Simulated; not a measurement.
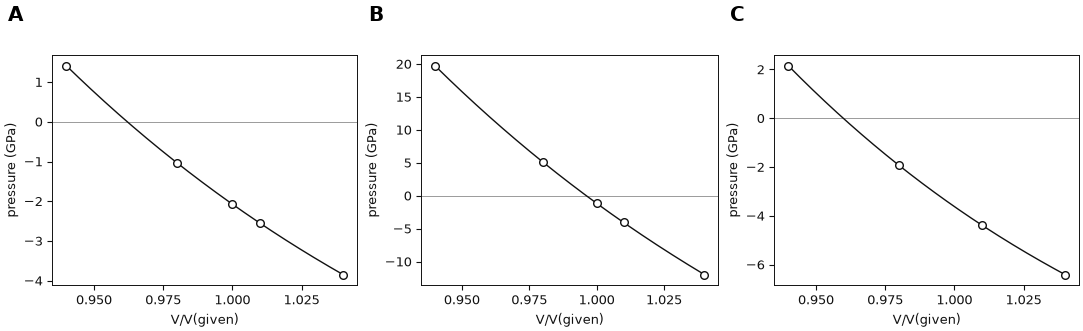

Each panel shows the pressure against V/V(given) for one of these solids: Ga₂Cu, P4/mmm (No. 123), 15.6 Å³/atom; NbB₂, P6/mmm (No. 191), 9.1 Å³/atom; RbLuS₂, R-3m (No. 166), 26.3 Å³/atom.

Calculation: periodic Kohn-Sham DFT of a crystal at fixed atoms, scaled to the stated factor times the given cell; pressure positive in compression, energy less spherical unpolarised free atoms. Level: PBEsol.

> Match the panels to the solids.

A is RbLuS₂ (pressure from −3.848 GPa to 1.413 GPa); B is NbB₂ (pressure from −12.0 GPa to 19.7 GPa); C is Ga₂Cu (pressure from −6.410 GPa to 2.155 GPa).

For Ga₂Cu, limits of the calculation: no gap: field gradients move with the k mesh; the atomic fractions, and in a volume scan the shape, are frozen while scaling, which makes layered, chain and framework solids too stiff.

For NbB₂, limits of the calculation: PAW files made with PBE; field gradient without spin-orbit coupling on heavy atoms; no gap: field gradients move with the k mesh; the atomic fractions, and in a volume scan the shape, are frozen while scaling, which makes layered, chain and framework solids too stiff.

For RbLuS₂, limits of the calculation: PAW files made with PBE; field gradient without spin-orbit coupling on heavy atoms; no spin-orbit coupling on heavy atoms; the atomic fractions, and in a volume scan the shape, are frozen while scaling, which makes layered, chain and framework solids too stiff.

Timing: 14 timed runs behind this (inputs of 3 to 4 atoms) took 4.3 to 52 s of wall time each (median 19 s), on one thread of Arm Neoverse V1 or Arm Neoverse V2. Launch command: `dft run input.yaml --threads 1 --pin off --max-ram 4096MiB --backend cpu --events-out ev --progress --plain --runs-dir out`. The hosts were shared, and the program was a development build.
